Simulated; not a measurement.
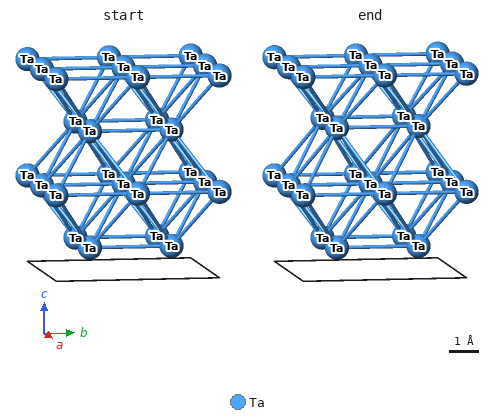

The structure of a slab of composition Ta (cut from the Fm-3m phase) before (left) and after (right) a constrained relaxation, at one scale.

A ball-and-stick model of the cell of the calculation, outlined in the plane, without the vacuum, seen slightly off an axis.

Case: clean slab, lower half held. The slab is the (1 0 0) face of Ta. 8 atoms are held fixed.

The calculation used an electronic-structure code, DFT PBE+D3(BJ), scalar-relativistic, plane waves, PAW. Settings: plane-wave cutoff 420 eV; k-point mesh 5 × 5 × 1; occupations gaussian; smearing width 0.1 eV; no spin polarisation; dipole correction; atoms relaxed in a fixed cell; force threshold 0.03 eV/Å; at most 70 steps.

### Describe what moved and what it gained.

The largest moves, 0.13 Å, are those of Ta atoms. The cell doesn't change. Among the contacts that change: Ta–Ta 2.957 → 3.049 Å, Ta–Ta 2.957 → 2.915 Å. Over 3 accepted moves (4 points after the start) the energy falls by 0.212 eV per cell of the calculation. Largest force component left free by the constraints: 1 eV/Å at the start, 0.0016 eV/Å at the end. The line search rejected the trial step at point 1 of the run, counted from 0. The run took 88 s on 4 threads of Arm Neoverse V2, on a shared host, peak memory 2.1 GiB.
